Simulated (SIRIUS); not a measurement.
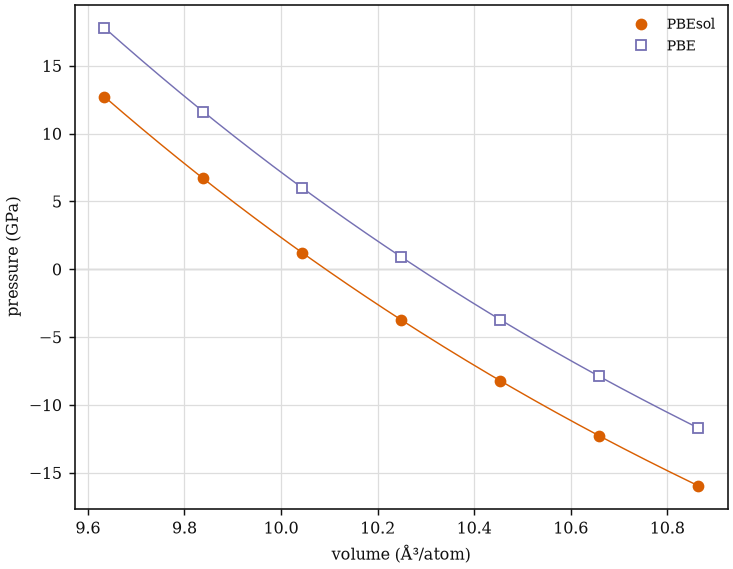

The plot gives the computed pressure against volume, with one curve for each functional, for ZrB₂ (space group P6/mmm).

How it was computed, with SIRIUS 7.10.0: plane-wave DFT, no spin polarisation; energies at scaled volumes of the given cell, shape and fractions fixed, counted from the fit's minimum, third-order Birch-Murnaghan fit. All runs: no spin polarisation.

- occupations: Fermi–Dirac
- smearing width: 0.05 eV
- wave cutoff: 1054 eV
- density cutoff: 4214 eV

Settings that differ: PBEsol: k mesh 10×10×8, potentials dojo-sr-pbesol-0.4.1-standard; PBE: k mesh 5×5×4, potentials dojo-sr-pbe-0.4.1-standard.

### Order the curves by fitted equilibrium volume, smallest first.

PBEsol 10.094, PBE 10.289 Å³/atom.

### Order the curves by fitted bulk modulus, smallest first.

PBE 238.6, PBEsol 250.0 GPa.

### For PBEsol: read off the course of the pressure.

It falls from 12.73 GPa at volume 9.63 Å³/atom to −15.95 GPa at 10.86 Å³/atom, and changes sign near 10.09 Å³/atom.

### For PBE: read off the course of the pressure.

It falls from 17.81 GPa at volume 9.63 Å³/atom to −11.69 GPa at 10.86 Å³/atom, and changes sign near 10.29 Å³/atom.

Keep in mind: coarse k mesh (PBE); the atomic fractions, and in a volume scan the shape, are frozen while scaling, which makes layered, chain and framework solids too stiff.

Cost: of two timed runs behind this (inputs of 3 atoms), the shorter took 96 s of wall time and the longer 5.5 min, on one thread of Arm Neoverse V1 or Arm Neoverse V2. Among them: PBEsol equation of state, 5.5 min. The hosts were shared, so the times are rough.
